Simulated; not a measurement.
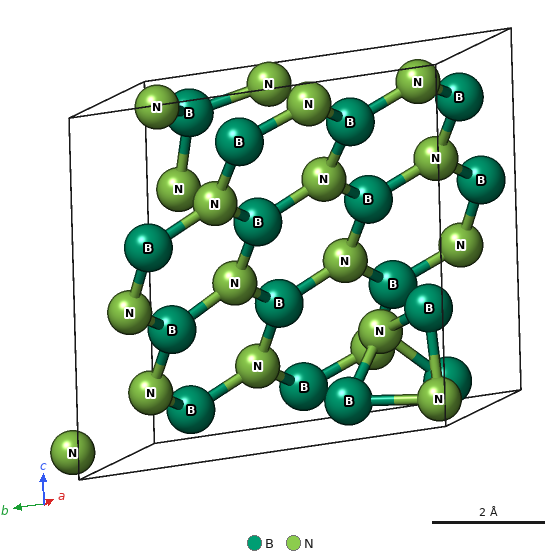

Ball-and-stick representation of a periodic structure, projected from a general direction. The supercell is drawn as a box. The host is BN, in a cell of 32 sites, and the cell carries a charge of -2.

### Spot the defect.

An interstitial nitrogen atom. It is bonded to three B in a trigonal pyramidal arrangement at about 1.6 Å.

Calculation details: DFT PBE+D3(BJ), scalar-relativistic, plane waves, PAW; plane waves up to 420 eV, k-point mesh 2×2×2, Gaussian smearing of 0.01 eV, collinear spins.

### Is a magnetic moment found?

Yes, a net moment of 1.0 μB per cell in this solution.

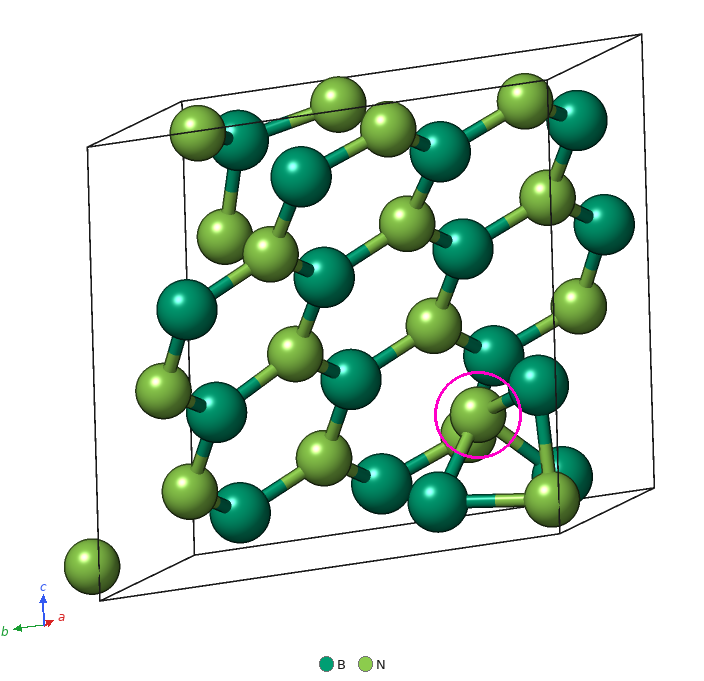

The same cell with a ring at the defect's site.

The atoms were relaxed in the host's cell with the program, DFT PBE+D3(BJ), scalar-relativistic, plane waves, PAW.

Cost: the PBE+D3(BJ) relaxation behind this (33 atoms in its input) took 98 s (wall time) on 4 threads of Arm Neoverse V2, with a peak memory of 0.91 GiB. The machine was shared, so the time is rough. The program was a development build.
